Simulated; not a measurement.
Input of the run:

```yaml
crystal:
  lattice:
    - [5.26, 0.0, 0.0]
    - [0.0, 5.068, 0.0]
    - [0.0, 0.0, 5.077]
  atoms:
    - { symbol: Zr, position: [0.53, 0.733, 0.25] }
    - { symbol: Zr, position: [0.47, 0.267, 0.75] }
    - { symbol: Zr, position: [0.03, 0.267, 0.25] }
    - { symbol: Zr, position: [0.97, 0.733, 0.75] }
    - { symbol: O, position: [0.729, 0.463, 0.5] }
    - { symbol: O, position: [0.271, 0.537, 0.0] }
    - { symbol: O, position: [0.229, 0.537, 0.5] }
    - { symbol: O, position: [0.771, 0.463, 0.0] }
    - { symbol: O, position: [0.861, 0.932, 0.394] }
    - { symbol: O, position: [0.139, 0.068, 0.894] }
    - { symbol: O, position: [0.361, 0.068, 0.394] }
    - { symbol: O, position: [0.639, 0.932, 0.894] }
kpoints:
  mp_grid: { grid: [5, 5, 5] }
  band_path:
    path:
      - [0.0, 0.0, 0.0]
      - [0.0, 0.5, 0.0]
      - [0.0, 0.5, 0.5]
      - [0.0, 0.0, 0.5]
      - [0.0, 0.0, 0.0]
      - [0.5, 0.0, 0.0]
      - [0.5, 0.5, 0.0]
      - [0.5, 0.5, 0.5]
    npoints: 8
scf:
  occupations: { method: fermi_dirac, width: 0.05 }
hamiltonian:
  xc: pbe
  pseudopotentials: { kind: all_electron, lapw: { basis_error: 0.002 } }
output:
  forces: true
  stress: true
  eigenvalues: true
```

System: ZrO$_{2}$, space group Pca2_1 (No. 29), 12 atoms in the cell.

Level of theory: PBE, all-electron LAPW, no spin polarisation, no spin-orbit coupling, 5×5×5 k mesh.

Predict the main features of the band structure. The path is Γ–X–S–Y–Γ–Z–U–R.

The bands leave a gap. The gap along this path is 3.88 eV and indirect, from the valence-band top at Γ to the conduction-band bottom at X; the smallest direct gap is 4.01 eV, at X. At S the lowest conduction band lies only 0.10 eV higher. The top valence level at Γ is a single band, not degenerate (spin aside). The next level lies only 0.14 eV lower. The top valence band spans 0.8 eV and the lowest conduction band 0.7 eV. The direct gaps are 4.39 eV at Γ, 4.36 eV at S and 4.72 eV at U.

LDA, GGA and most meta-GGA functionals understate gaps. The cell is at 6 GPa in this functional. The usual form of ZrO2 is monoclinic. In reduced coordinates of the cell that was run, X is (0, 0.5, 0), S is (0, 0.5, 0.5), Y is (0, 0, 0.5), Z is (0.5, 0, 0), U is (0.5, 0.5, 0) and R is (0.5, 0.5, 0.5).

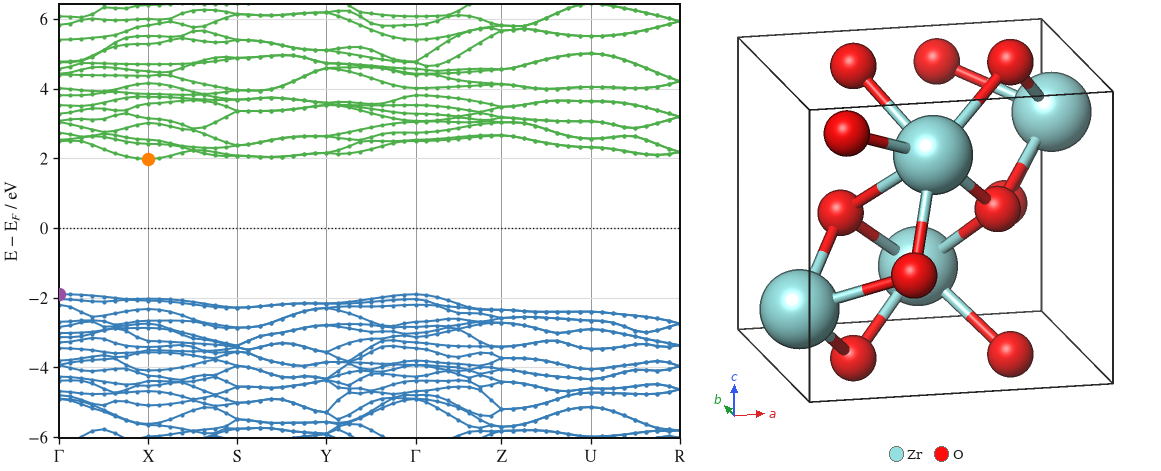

Band structure, beside the structure. Energies are counted from the Fermi level. The path runs straight from each named point to the next.

Cost: a run of the PBE band structure behind this (12 atoms in its input) needed 70 s (wall time) on 8 threads of Intel Xeon at 2.7 GHz, with a peak memory of 1.7 GiB. The command was `dft run input.yaml --threads 8 --pin off --max-ram 24576MiB --backend cpu --events-out ev --progress --plain --runs-dir out`. The host was shared, so the time is rough. The program was a development build.
